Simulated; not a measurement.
Cell and atoms:

```yaml
crystal:
  lattice:
    - [5.46787, 0.00000, 0.00000]
    - [0.00000, 9.63435, 0.00000]
    - [0.00000, 0.00000, 11.77858]
  atoms:
    - { symbol: Al, position: [0.83875, 0.16769, 0.07151] }
    - { symbol: Al, position: [0.83875, 0.16769, 0.48661] }
    - { symbol: Al, position: [0.33875, 0.33231, 0.07151] }
    - { symbol: Al, position: [0.33875, 0.33231, 0.48661] }
    - { symbol: Al, position: [0.16125, 0.16769, 0.69416] }
    - { symbol: Al, position: [0.16125, 0.16769, 0.27906] }
    - { symbol: Al, position: [0.66125, 0.33231, 0.69416] }
    - { symbol: Al, position: [0.66125, 0.33231, 0.27906] }
    - { symbol: O, position: [0.21932, 0.00000, 0.71958] }
    - { symbol: O, position: [0.21932, 0.00000, 0.30448] }
    - { symbol: O, position: [0.88036, 0.22105, 0.75874] }
    - { symbol: O, position: [0.88036, 0.22105, 0.34364] }
    - { symbol: O, position: [0.38036, 0.27895, 0.75874] }
    - { symbol: O, position: [0.38036, 0.27895, 0.34364] }
    - { symbol: O, position: [0.11964, 0.22105, 0.55119] }
    - { symbol: O, position: [0.11964, 0.22105, 0.13609] }
    - { symbol: O, position: [0.61964, 0.27895, 0.55119] }
    - { symbol: O, position: [0.61964, 0.27895, 0.13609] }
    - { symbol: O, position: [0.78068, 0.00000, 0.09693] }
    - { symbol: O, position: [0.78068, 0.00000, 0.51203] }
    - { symbol: Al, position: [0.33875, 0.66769, 0.07151] }
    - { symbol: Al, position: [0.33875, 0.66769, 0.48661] }
    - { symbol: Al, position: [0.83875, 0.83231, 0.07151] }
    - { symbol: Al, position: [0.83875, 0.83231, 0.48661] }
    - { symbol: Al, position: [0.66125, 0.66769, 0.69416] }
    - { symbol: Al, position: [0.66125, 0.66769, 0.27906] }
    - { symbol: Al, position: [0.16125, 0.83231, 0.69416] }
    - { symbol: Al, position: [0.16125, 0.83231, 0.27906] }
    - { symbol: O, position: [0.71932, 0.50000, 0.71958] }
    - { symbol: O, position: [0.71932, 0.50000, 0.30448] }
    - { symbol: O, position: [0.38036, 0.72105, 0.75874] }
    - { symbol: O, position: [0.38036, 0.72105, 0.34364] }
    - { symbol: O, position: [0.88036, 0.77895, 0.75874] }
    - { symbol: O, position: [0.88036, 0.77895, 0.34364] }
    - { symbol: O, position: [0.61964, 0.72105, 0.55119] }
    - { symbol: O, position: [0.61964, 0.72105, 0.13609] }
    - { symbol: O, position: [0.11964, 0.77895, 0.55119] }
    - { symbol: O, position: [0.11964, 0.77895, 0.13609] }
    - { symbol: O, position: [0.28068, 0.50000, 0.09693] }
    - { symbol: O, position: [0.28068, 0.50000, 0.51203] }
```

Q: Give a crystallographic description of this input.

A: Composition: Al2O3. The symmetry is that of Cm (No. 8), on a base-centred monoclinic lattice. Content of the cell: 16 Al, 24 O (Z = 8). Counting contacts within bonding distance, the coordination numbers are Al 3 to 4 (mean 3.8) and O 2 to 3 (mean 2.5). The contacts within bonding distance build Al2O3 layers parallel to (001).

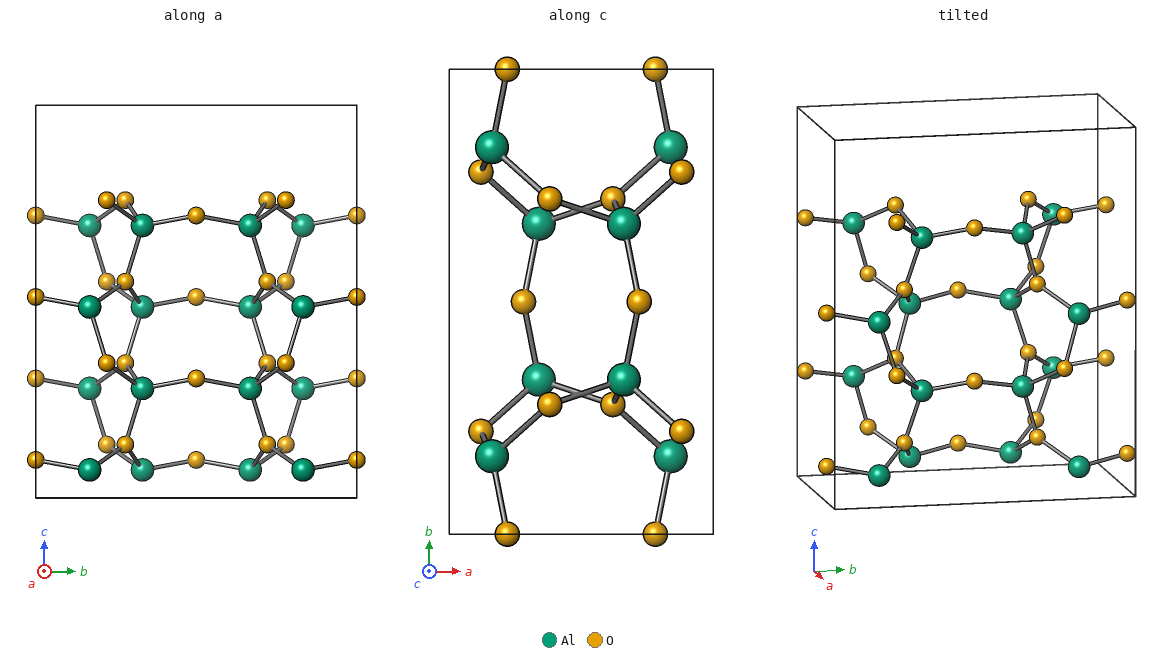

A ball-and-stick rendering, viewed along the a axis, along the c axis and slightly off an axis. The edges of the conventional unit cell are marked.

Provenance: a structure listed in the Materials Project. The crystal was then opened or pressed together across a cut. An electronic-structure calculation with the program was run on it.

At this level of theory the cell isn't at rest (force components up to 2.0 eV/Å), so its distances can differ from those at equilibrium, the more so the softer the solid.

Cost: the LDA single point behind this (20 atoms in its input) needed 40 s on 2 threads of Intel Xeon at 2.5 GHz (Skylake/Cascade Lake), with a peak memory of 0.77 GiB. Launch command: `dft run input.yaml --threads 2 --pin off --max-ram 5120MiB --backend cpu --events-out ev --progress --plain --runs-dir out`. The host was shared, so the time is rough. The program was a development build.
